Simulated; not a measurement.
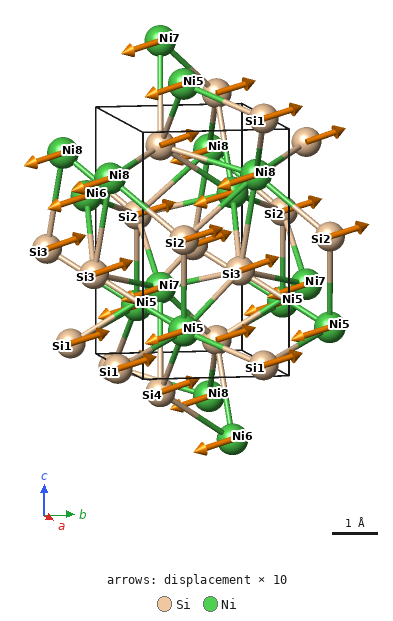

This is a relaxation of crystalline SiNi (set up in P1). The starting structure is drawn; orange arrows show the displacements, 10 times their true length.

A ball-and-stick model of the cell of the calculation, seen slightly off an axis.

Case: all Ni atoms moved 0.2 Å in one direction; relaxed back.

These are results of an electronic-structure code, DFT PBE, scalar-relativistic, plane waves, PAW, not measurements.

The input:
```yaml
crystal:
  lattice:
    - [5.1540864075, 0.0, 0.0]
    - [0.0, 3.3754900134, 0.0]
    - [0.0, 0.0, 5.6197139366]
  atoms:
    - { symbol: Si, position: [0.324677207, 0.7218456629, 0.079521039] }
    - { symbol: Si, position: [0.182183128, 0.2218456629, 0.579521039] }
    - { symbol: Si, position: [0.824677207, 0.7218456629, 0.4113647826] }
    - { symbol: Si, position: [0.682183128, 0.2218456629, 0.9113647826] }
    - { symbol: Ni, position: [0.0047874141, 0.2781543371, 0.1930440212] }
    - { symbol: Ni, position: [0.4883522509, 0.7781543371, 0.6930440212] }
    - { symbol: Ni, position: [0.5047874141, 0.2781543371, 0.3160701572] }
    - { symbol: Ni, position: [0.9883522509, 0.7781543371, 0.8160701572] }
basis:
  ecutwfc: 420
kpoints:
  mp_grid: { grid: [8, 10, 6] }
hamiltonian:
  xc: pbe
scf:
  occupations: { method: gaussian, width: 0.15 }
output:
  forces: true
  stress: true
  eigenvalues: true
relax:
  adjacent_minimum: "off"
  f_tol: 0.01
  max_steps: 80
  cell: { stress_tol: 0.1 }
```

Launched with:
```bash
dft run input.yaml --threads 2 --pin off --max-ram 5120MiB --backend cpu --events-out ev --progress --plain --runs-dir out
```

What did the optimiser do to the structure, and how much energy did it gain?

Answer. The largest moves relative to the cell, 0.10 Å, are those of 8 atoms (Si1, Si2, Si3, Si4 and others). Si3 goes roughly along [0 3 1]. Largest moves by element: Si 0.10 Å, Ni 0.10 Å. The drawn cell changes at constant volume: a 5.154 → 5.160 Å (+0.1 %), b 3.375 → 3.371 Å (−0.1 %), c 5.620 → 5.622 Å (0.0 %). Near-neighbour distances that change, for instance: Si2–Ni8 2.508 → 2.326 Å, Si3–Ni5 2.147 → 2.326 Å, Si1–Ni5 2.579 → 2.407 Å, Si4–Ni8 2.241 → 2.407 Å. Among the angles between lasting bonds that change: Ni7–Si2–Ni8 141.5° → 132.6°, Ni5–Si3–Ni6 124.0° → 132.6°, Ni5–Si4–Ni6 140.8° → 132.6°. The space group (tolerance 0.01 Å) goes from P1 (No. 1) to Pnma (No. 62). Over 4 accepted moves (5 points after the start) the energy falls by 72.6 meV per atom. Largest force component: 1.6 eV/Å at the start, 0.0017 eV/Å at the end. Pressure: 3.05 GPa at the start and −0.03 GPa at the end. At 1 point the geometry stayed and the basis and grid were re-selected for the new cell (energy shift of less than 0.05 meV per atom at most each time).

Limits of the set-up: an element that often carries a moment was run without spin polarisation.

Time and hardware: a run of the PBE cell relaxation behind this (8 atoms in its input) took 8.7 min of wall time on 2 threads of Arm Neoverse V1, with a peak memory of 1.1 GiB. The host was shared, so the time is rough. The program was a development build.
